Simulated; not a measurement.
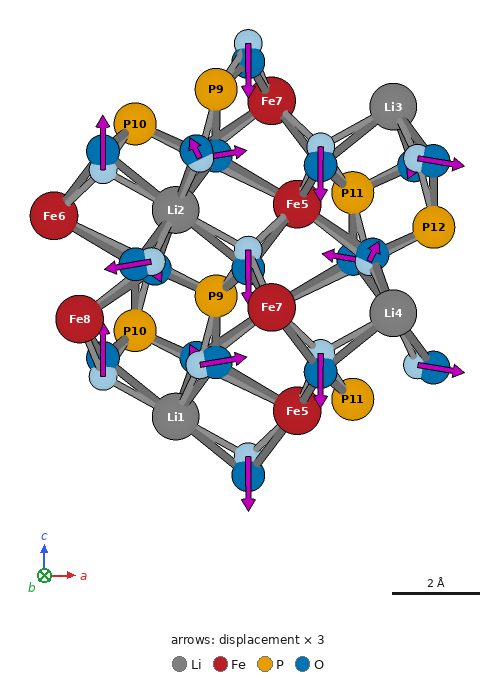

This is a relaxation of solid LiFePO4 (set up in Pnma). The starting structure is drawn faded, the final one solid; purple arrows show the displacements, 3 times their true length.

A ball-and-stick model of the atoms within 5.0 Å of the atom that moves most (axes of the cell of the calculation), seen along the b axis.

Computed with an electronic-structure code, DFT, PBE, plane-wave PAW, default files, scalar-relativistic.

Input file:
```yaml
crystal:
  lattice:
    - [10.086, 0.0, 0.0]
    - [0.0, 5.939, 0.0]
    - [0.0, 0.0, 4.787]
  atoms:
    - { symbol: Li, position: [0.0, 0.0, 0.0] }
    - { symbol: Li, position: [0.0, 0.5, 0.0] }
    - { symbol: Li, position: [0.5, 0.0, 0.5] }
    - { symbol: Li, position: [0.5, 0.5, 0.5] }
    - { symbol: Fe, position: [0.2778, 0.75, 0.0278], spin: 4.0 }
    - { symbol: Fe, position: [0.7222, 0.25, 0.9722], spin: 4.0 }
    - { symbol: Fe, position: [0.2222, 0.25, 0.5278], spin: 4.0 }
    - { symbol: Fe, position: [0.7778, 0.75, 0.4722], spin: 4.0 }
    - { symbol: P, position: [0.0972, 0.75, 0.5833] }
    - { symbol: P, position: [0.9028, 0.25, 0.4167] }
    - { symbol: P, position: [0.4028, 0.25, 0.0833] }
    - { symbol: P, position: [0.5972, 0.75, 0.9167] }
    - { symbol: O, position: [0.0556, 0.75, 0.25] }
    - { symbol: O, position: [0.9444, 0.25, 0.75] }
    - { symbol: O, position: [0.4444, 0.25, 0.75] }
    - { symbol: O, position: [0.5556, 0.75, 0.25] }
    - { symbol: O, position: [0.4444, 0.75, 0.75] }
    - { symbol: O, position: [0.5556, 0.25, 0.25] }
    - { symbol: O, position: [0.0556, 0.25, 0.25] }
    - { symbol: O, position: [0.9444, 0.75, 0.75] }
    - { symbol: O, position: [0.1667, 0.9722, 0.8056] }
    - { symbol: O, position: [0.8333, 0.4722, 0.1944] }
    - { symbol: O, position: [0.3333, 0.0278, 0.3056] }
    - { symbol: O, position: [0.6667, 0.5278, 0.6944] }
    - { symbol: O, position: [0.8333, 0.0278, 0.1944] }
    - { symbol: O, position: [0.1667, 0.5278, 0.8056] }
    - { symbol: O, position: [0.6667, 0.9722, 0.6944] }
    - { symbol: O, position: [0.3333, 0.4722, 0.3056] }
magnetization:
  spin_polarized: true
kpoints:
  mp_grid: { grid: [4, 6, 7] }
scf:
  occupations: { method: fermi_dirac, width: 0.05 }
hamiltonian:
  xc: pbe
  pseudopotentials: { kind: paw }
output:
  forces: true
  stress: true
  populations: true
  efg:
    quadrupole_moments_barn: { Li: -0.0401, Fe: 0.16, O: -0.02558 }
    contact_densities: true
relax:
  f_tol: 0.02
  max_steps: 60
```

Run as
```bash
dft run input.yaml --threads 4 --pin off --max-ram 10240MiB --backend cpu --events-out ev --progress --plain --runs-dir out
```

### Which element moves most?

Oxygen: up to 0.44 Å, against 0.04 Å for phosphorus.

### What happened in the run?

The largest moves, 0.44 Å, are those of 8 atoms (O21, O22, O23, O24 and others). O21 goes roughly along −c. Largest moves by element: O 0.44 Å, P 0.04 Å, Fe 0.02 Å. Li stays in place. The cell stays as it was. Some distances before and after: Fe5–O13 2.481 → 2.197 Å, P10–O22 1.834 → 1.572 Å, Li1–O21 1.929 → 2.178 Å, Fe5–O21 2.032 → 2.243 Å. Bond angles that change, for instance: Fe8–O22–P10 106.7° → 128.1°, O21–Fe7–O26 97.7° → 117.8°, Fe8–O16–P12 100.7° → 120.4°. The space group stays Pnma (No. 62). Over 7 geometry steps the energy falls by 13.183 eV per cell of the calculation. The largest force component goes from 4.2 to 0.012 eV/Å. The run may lie on a higher electronic state than the lowest, so the end point isn't shown to be the ground-state structure.

Cost: a run of the calculation behind this (28 atoms in its input) took 14 min (wall time) on 4 threads of Arm Neoverse V2, with a peak memory of 3.2 GiB. The host was shared, so the time is rough. The program was a development build.
